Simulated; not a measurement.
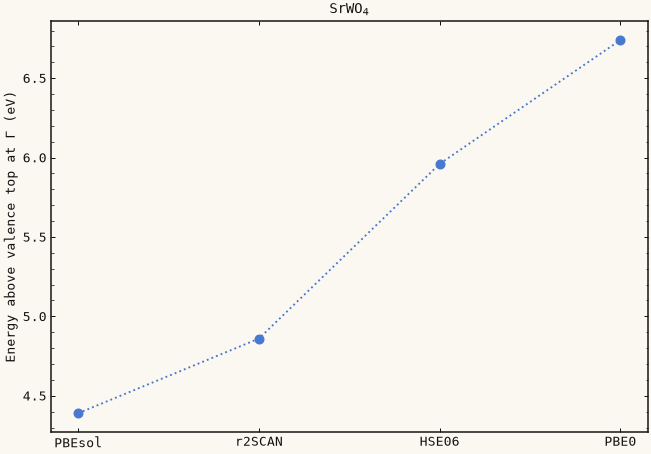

Lowest conduction level at Γ, counted from the valence-band top at Γ, by several methods on one cell of SrWO$_{4}$, space group I4_1/a, 12 atoms in the primitive cell; a = 5.440 Å, c = 11.940 Å (tetragonal axes). All runs are without spin-orbit coupling and carry no moments.

> How do the methods rank at Γ?

From low to high: PBEsol 4.39, r2SCAN 4.86, HSE06 5.96, PBE0 6.74 eV.

| method | program | Γ (eV) |
| --- | --- | --- |
| PBEsol | unnamed code | 4.39 |
| r2SCAN | unnamed code | 4.86 |
| HSE06 | unnamed code | 5.96 |
| PBE0 | unnamed code | 6.74 |

Settings. PBEsol: built-in PAW, 7×7×7 k mesh, 420 eV cutoff, Fermi-Dirac smearing of 0.05 eV. r2SCAN: built-in PAW, 7×7×7 k mesh, 500 eV cutoff, Fermi-Dirac smearing of 0.05 eV. HSE06: built-in PAW, 6×6×6 k mesh, 420 eV cutoff, Fermi-Dirac smearing of 0.05 eV. PBE0: built-in PAW, 6×6×6 k mesh, 420 eV cutoff, Fermi-Dirac smearing of 0.05 eV.

These are four of the 5 methods that were run on this cell. Spin-orbit coupling is left out, which matters for W. The PAW data sets were made with another functional. The cell is a database's computed one. LDA, GGA and most meta-GGA functionals understate gaps.

Time and hardware: 4 timed runs behind this (inputs of 12 atoms) needed 20 s to 2.1 min of wall time each, on 2 to 4 threads of various AMD EPYC and Intel Xeon processors, plus one NVIDIA H100 GPU for 2 of the runs. The hosts were shared with other jobs. The program was a development build.
